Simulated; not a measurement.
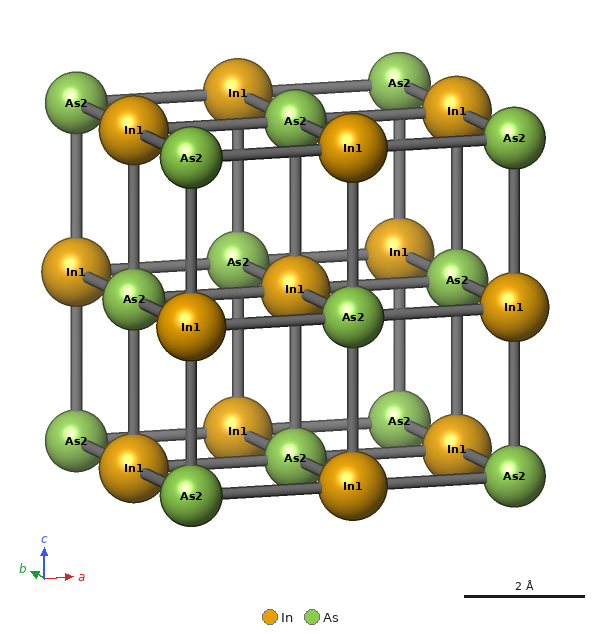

Reference structure: a symmetric starting cell of InAs. Style: ball-and-stick. Shown: the conventional cell (4 times the calculation's cell), slightly off an axis. Lengths and directions refer to the drawn axes.

Level of theory: DFT PBEsol, scalar-relativistic, plane waves, PAW. Settings: plane-wave cutoff 420 eV; k-point mesh 12 × 12 × 12; occupations gaussian; smearing width 0.1 eV; no spin polarisation.

Change: All lengths are scaled by +4.5 % (volume +14.2 %), the atoms keeping their fractional coordinates. No relaxation follows. The starting cell wasn't computed here and needn't be at equilibrium, so the pressure needn't be due to the change alone.

Question: Predict the response.

Answer: The pressure is −8.4 GPa (not all of it need come from the change, since the unchanged cell can be under pressure at this level too). All forces vanish by symmetry. Some distances before and after: As–In 2.877 → 3.007 Å. The space group stays Fm-3m (No. 225).

Drawn alike, the variant:

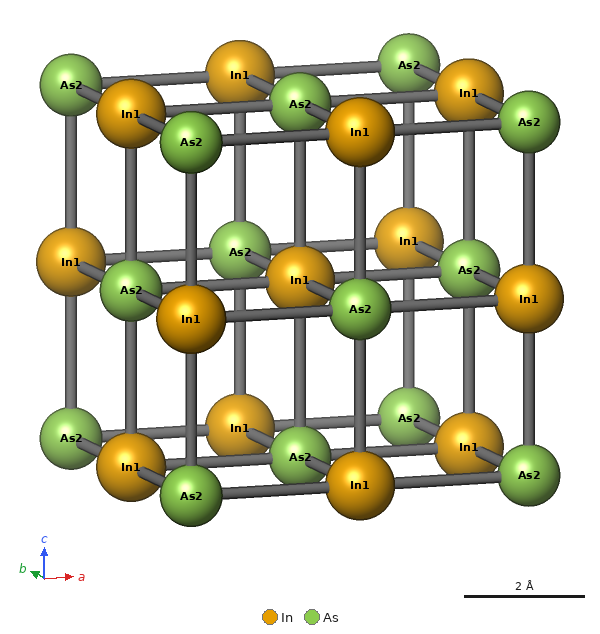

Cost: the PBEsol single point behind this (2 atoms in its input) needed 8.8 s (wall time) on one thread (processor not recorded). Command: `dft run input.yaml --threads 1 --pin off --max-ram 1331MiB --backend cpu --events-out ev --progress --plain --runs-dir out`. The program was a development build.
